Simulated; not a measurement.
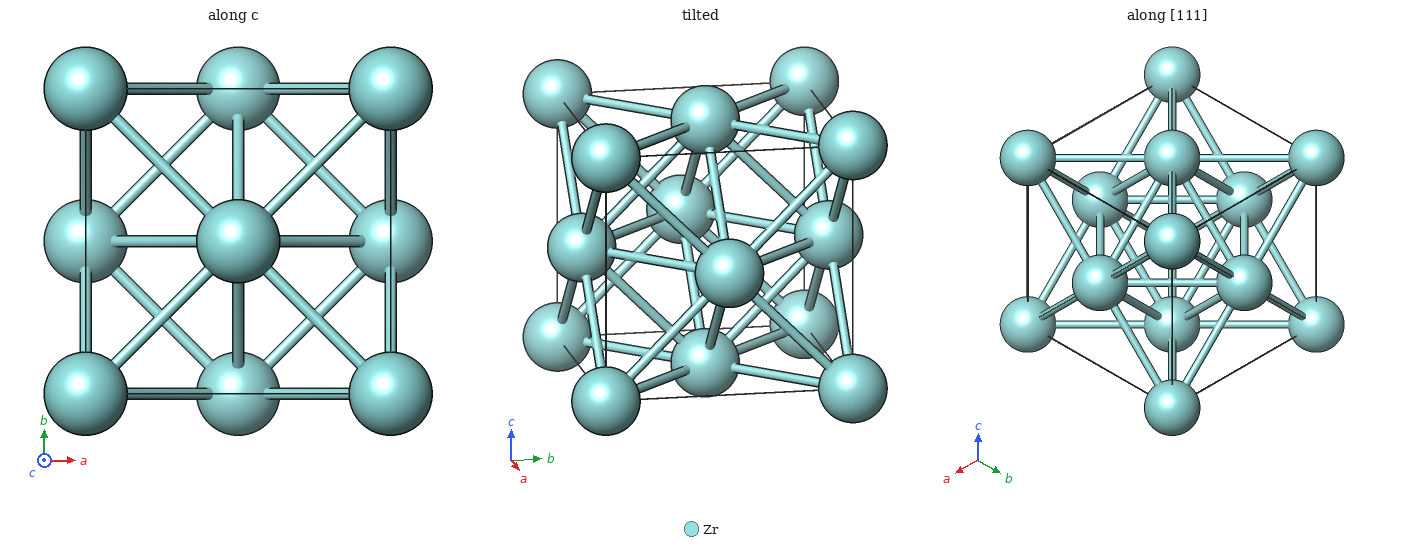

We look at a ball-and-stick model of the crystal along the c axis, slightly off an axis and along [111]. The edges of the conventional unit cell are marked.

Notes on the structure:

The element is zirconium. Space group: Fm-3m (No. 225). Lattice: face-centred cubic. The arrangement is known as face-centred cubic (Cu type). The cell holds four atoms. Zr is coordinated by twelve Zr in a cuboctahedral arrangement. The bonds build a three-dimensional framework.

Provenance: a structure as deposited in the Crystallography Open Database. The cell was then strained or its atoms displaced on purpose. It went into a calculation with the program.

At this level of theory the cell isn't at rest (stretched, at -14 GPa), so its distances can differ from those at equilibrium, the more so the softer the solid.

Run time: the r2SCAN single point behind this took 4.3 s of wall time on one thread (processor not recorded). The program was a development build.
